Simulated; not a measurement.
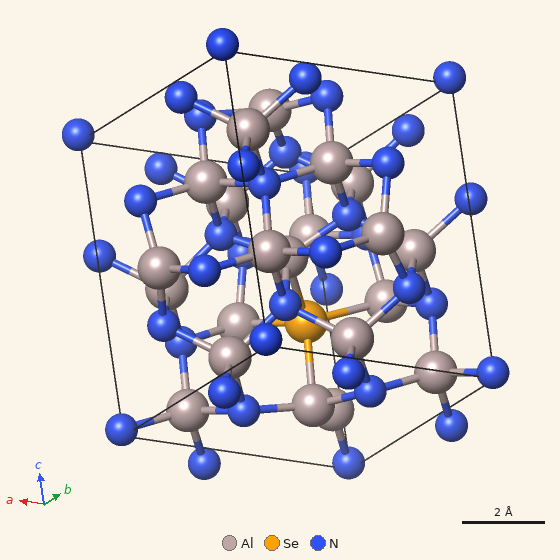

Ball-and-stick representation of a periodic structure, projected from a general direction. One supercell is framed, with atoms on its boundary repeated. The host is AlN, in a cell of 36 sites, and the cell is neutral.

Describe the defect.

Selenium on a nitrogen site (a substitutional impurity). It is bonded to four Al in a tetrahedral arrangement at about 2.3 Å.

Level of theory: DFT PBEsol, scalar-relativistic, plane waves, PAW. Settings were wavefunction cutoff 420 eV, a 2×2×2 sampling of the Brillouin zone, Gaussian smearing of 0.02 eV, collinear spins.

Is the defect magnetic?

Yes, a net moment of 1.0 μB per cell in this solution.

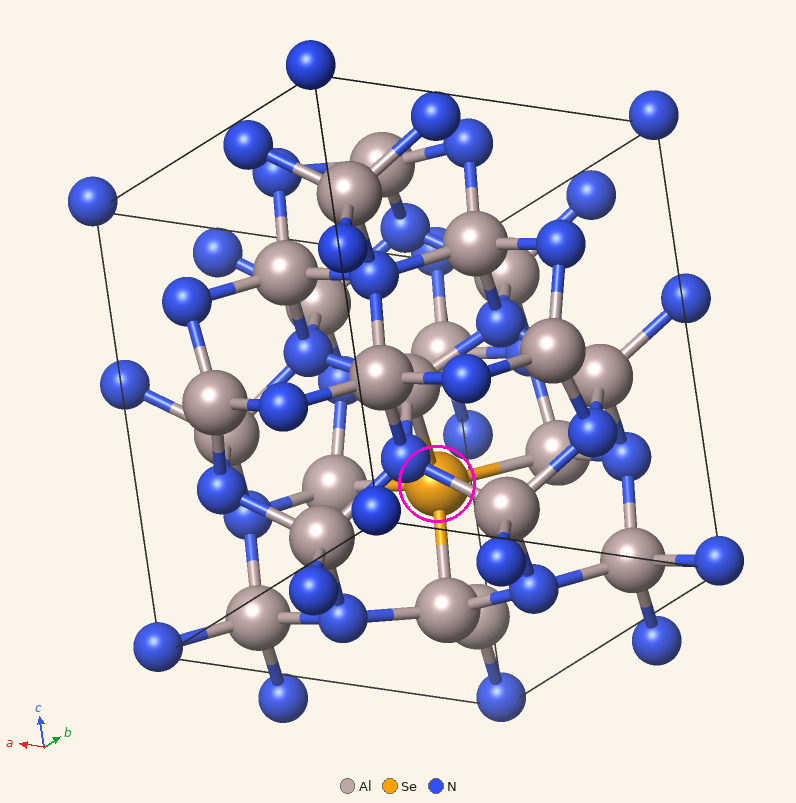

The same cell with a ring at the defect's site.

The atoms were relaxed in the host's cell with the program, DFT PBEsol, scalar-relativistic, plane waves, PAW.

Run time: the PBEsol relaxation behind this (36 atoms in its input) took 44 s on 8 threads of Arm Neoverse V1, with a peak memory of 1.1 GiB. The machine was shared with other jobs. The program was a development build.
